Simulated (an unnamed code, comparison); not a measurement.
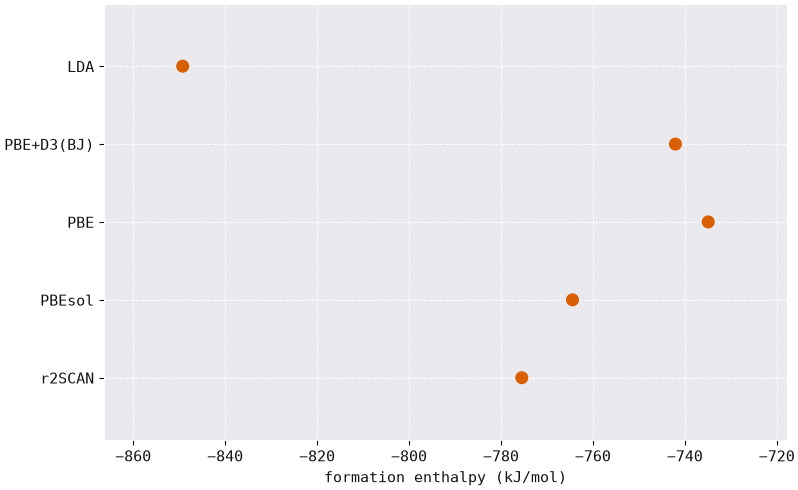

The plot gives the formation energy from the elements per mole of formula units of HBO₂ (monoclinic, form II), space group P2_1/c (No. 14) by several levels of theory; the measured value is left out.

Cell as given: a = 6.773 Å, b = 8.842 Å, c = 7.127 Å, α = 90.00°, β = 93.21°, γ = 90.00°; 48 atoms.

Calculation (unnamed code): density functional and related methods for the ideal system with static nuclei, beside a published experiment.

```csv
setting,value
measurement temperature,298.1 K
```

The measurement: solution calorimetry in water; purified crystals with small cubic impurity, corrected.

Settings: LDA: 420 eV, k mesh 4×4×4, own relaxed cell; PBE+D3(BJ): 420 eV, k mesh 4×4×4, own relaxed cell; PBE: 420 eV, k mesh 4×4×4, own relaxed cell; PBEsol: 420 eV, k mesh 4×4×4, own relaxed cell; r2SCAN: 500 eV, k mesh 4×4×4, own relaxed cell.

Where a cell is printed it is the start; the values come from the cell relaxed at the level named.

Question: What does the experiment give, and which level comes nearest?

Answer: The measured value is −797 ± 1.4 kJ/mol. Nearest: r2SCAN. From nearest to farthest: r2SCAN −775.5 (+2.7 %); PBEsol −764.4 (+4.1 %); LDA −849.2 (−6.6 %); PBE+D3(BJ) −742.0 (+6.9 %); PBE −734.9 (+7.8 %) (values in kJ/mol). The measurement lies within the span of the levels.

Keep in mind: about the measurement: Derived from measured solution heats plus literature formation enthalpies of H3BO3(c) and H2O(l); the H3BO3 value dominates the uncertainty; about the measurement and the calculation: same quantity per mole of HBO2 (−190.43 kcal/mol = −796.8 kJ/mol); measured at 298 K, computed for static nuclei without thermal or zero-point terms.

Notes kept with the whole set of runs made for this paper; some concern runs or levels that aren't shown here:
- Total energies at the default cutoff are converged to about 10 meV an atom; anion corrections fitted to experiment are not applied.

Wall-clock times with 48 atoms in the input, where recorded: PBE+D3(BJ) single point, 34 s; PBE+D3(BJ) cell relaxation (2 runs), 5.2 to 6.3 min each; r2SCAN cell relaxation, 12 min; PBEsol cell relaxation, 13 min; LDA cell relaxation, 14 min; PBE cell relaxation, 19 min. They ran on 8 threads of Intel Xeon at 2.5 GHz (Skylake/Cascade Lake). Launch command: `dft run input.yaml --threads 8 --pin off --max-ram 22528MiB --backend cpu --events-out ev --progress --plain --runs-dir out`. Each time covers all that its run computed. The hosts were shared, so the times are rough. The unnamed code was a development build.
